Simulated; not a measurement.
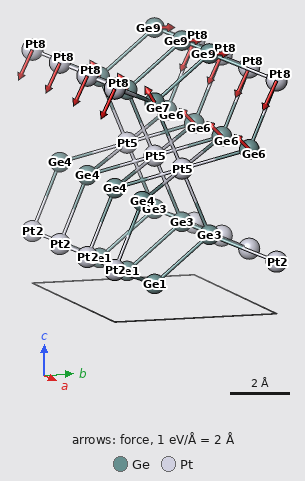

Starting geometry of a slab of composition Ge2Pt (cut from the Pnnm phase) with the computed forces as red arrows. A ball-and-stick model of the 3 × 1 repeat of the cell, outlined in the plane, without the vacuum, seen slightly off an axis.

Case: clean slab, lower half held. The slab is the (0 1 0) face of Ge2Pt. 4 atoms are held fixed.

All numbers below come from DFT PBE, scalar-relativistic, plane waves, PAW.

The input:
```yaml
crystal:
  lattice:
    - [2.9980982045, 0.0, 0.0]
    - [0.0, 5.8248247352, 0.0]
    - [0.0, 0.0, 24.8746196757]
  atoms:
    - { symbol: Ge, position: [0.5, 0.330714919, 0.3417137673] }
    - { symbol: Pt, position: [0.0, 0.0, 0.3739081296] }
    - { symbol: Ge, position: [0.5, 0.669285081, 0.4061024918] }
    - { symbol: Ge, position: [0.0, 0.169285081, 0.4678056377] }
    - { symbol: Pt, position: [0.5, 0.5, 0.5] }
    - { symbol: Ge, position: [0.0, 0.830714919, 0.5321943623] }
    - { symbol: Ge, position: [0.5, 0.330714919, 0.5938975082] }
    - { symbol: Pt, position: [0.0, 0.0, 0.6260918704] }
    - { symbol: Ge, position: [0.5, 0.669285081, 0.6582862327] }
basis:
  ecutwfc: 420
kpoints:
  mp_grid: { grid: [10, 5, 1] }
hamiltonian:
  xc: pbe
scf:
  occupations: { method: gaussian, width: 0.1 }
output:
  forces: true
  eigenvalues: true
  write_density: true
  write_potential: true
  elf: true
  volumetric_format: npy
relax:
  adjacent_minimum: "off"
  f_tol: 0.03
  max_steps: 70
  constraints: [{ sites: [0, 1, 2, 3] }]
efield:
  axis: 3
  dipole_correction: true
  ramp_width: 0.04
```

Launched with:
```bash
dft run input.yaml --threads 2 --pin off --max-ram 5120MiB --backend cpu --events-out ev --progress --plain --runs-dir out
```

Question: Is this structure relaxed? If not, where do the atoms go?

Answer: It isn't relaxed: the largest force vector, on Pt8, is 0.58 eV/Å. The final displacements follow the starting forces only in part (cosine between the two patterns 0.79). The atom that moves furthest is Pt8 (0.12 Å along the normal (−c)). Largest moves by element: Pt 0.12 Å, Ge 0.09 Å. The cell stays as it was. Among the contacts that change: Ge6–Pt8 2.535 → 2.467 Å, Ge4–Ge6 2.541 → 2.581 Å, Pt8–Ge9 2.569 → 2.534 Å, Pt5–Ge6 2.569 → 2.535 Å. Among the angles between lasting bonds that change: Ge7–Pt8–Ge9 180.0° → 172.8°, Ge6–Pt8–Ge7 90.3° → 96.0°, Pt8–Ge7–Ge9 112.7° → 117.8°. The energy falls by 61.9 meV per cell of the calculation in 2 geometry steps. Largest force component left free by the constraints: 0.52 eV/Å at the start, 0.016 eV/Å at the end.

Run time: a run of the PBE relaxation behind this (9 atoms in its input) needed 2.3 min (wall time) on 2 threads of Arm Neoverse V2, with a peak memory of 0.99 GiB. The host was shared, so the time is rough. The program was a development build.
